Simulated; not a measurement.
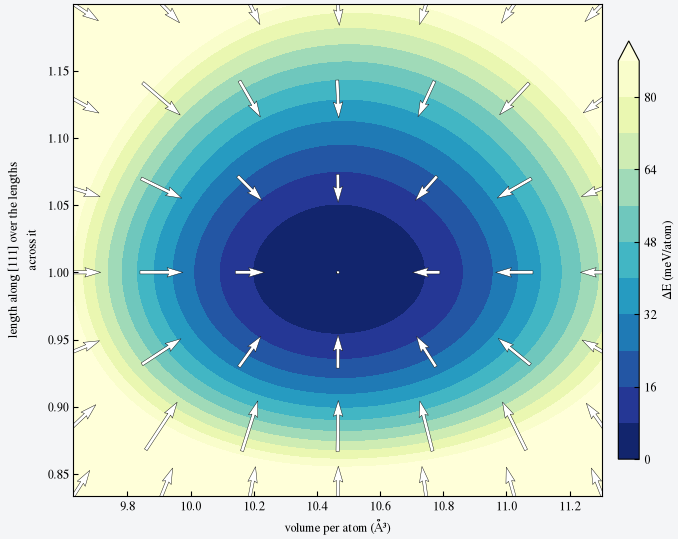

Energy landscape of TaN (Fm-3m, No. 225; 2 atoms in the cell). The energy is mapped over volume and the cell's shape. The first coordinate is: volume per atom; the second: length along [111] over the lengths across it, relative to the cubic cell. Nothing is relaxed (symmetry fixes all fractional coordinates). The scan uses a 7 × 7 grid. Points are written as (first, second). Energies: meV/atom, counted from the lowest grid point. Method: DFT PBEsol, scalar-relativistic, plane waves, PAW. Settings: cutoff 520 eV, k-mesh 20×20×20, gaussian smearing 0.15 eV, no spin polarisation.

Drawn: filled contours, arrows along the force (downhill), their lengths compressed, one colour for all values above the top of the scale. Between grid points the surface is interpolated. 

Question: Summarise what can be read from the map.

Answer: The lowest grid point is at (10.467 Å³, 1.000). No other kind of well shows on this grid. The highest grid point, (9.629 Å³, 0.834), lies 213 meV/atom above the lowest. Round the minimum the two coordinates are nearly uncoupled.

The values on the grid:

| second ↓, first → | 9.629 | 9.908 | 10.188 | 10.467 | 10.746 | 11.025 | 11.304 |
| --- | --- | --- | --- | --- | --- | --- | --- |
| 1.200 | 178 | 126 | 96 | 84 | 90 | 109 | 141 |
| 1.129 | 130 | 79 | 50 | 40 | 47 | 68 | 101 |
| 1.062 | 99 | 49 | 21 | 12 | 19 | 41 | 76 |
| 1.000 | 86 | 36 | 9 | 0 | 8 | 31 | 65 |
| 0.941 | 101 | 50 | 22 | 13 | 21 | 43 | 77 |
| 0.886 | 140 | 90 | 61 | 52 | 59 | 80 | 114 |
| 0.834 | 213 | 162 | 134 | 124 | 130 | 151 | 184 |

Time for the 49 points that were run: 4.9 min on 1 thread of AMD EPYC 9R45 96-Core Processor (Zen 5), on a shared host.

PAW datasets: the set soft_1.
